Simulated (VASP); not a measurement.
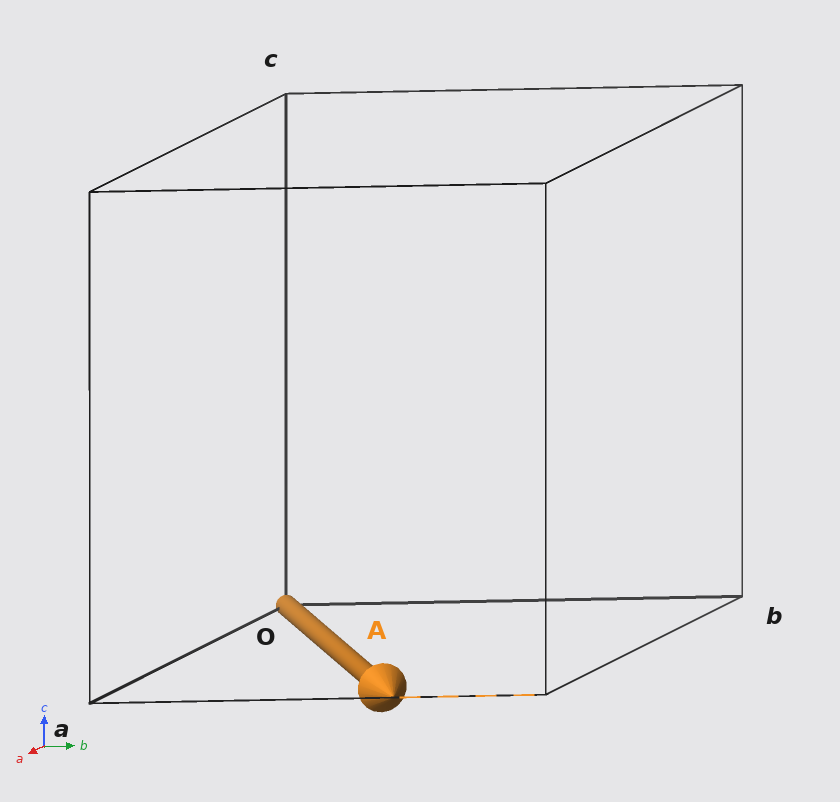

The arrow starts at a corner of the unit cell and ends on its surface; where a tip isn't a corner, dashed lines run from it parallel to the axes. Crystal: TmB₂, an entry of the Crystallography Open Database, as set up for an electronic-structure calculation. All values are computed from the atomic coordinates in the standard setting (tolerance 0.002 Å).

a = 3.257 Å, b = 3.257 Å, c = 3.747 Å, α = 90.00°, β = 90.00°, γ = 120.00°.

Give [uvw] of the arrow.

Answer. Arrow A runs from (0, 0, 0) to (1, 2/3, 0), so [3 2 0], in four indices [4 1 −5 0].

How long is the vector ua + vb + wc?

Answer. 8.618 Å.

In No. 191, P6/mmm, how many directions are equivalent to A (Laue class 6/mmm, both senses counted)?

Answer. 12.

Cost: the PBE single point behind this (3 atoms in its input) took 2.4 min (wall time) on one MPI rank of AMD EPYC 9R45 (Zen 5). Command: `mpirun -np 1 vasp_std > vasp.out`. The host was shared, so the time is rough.
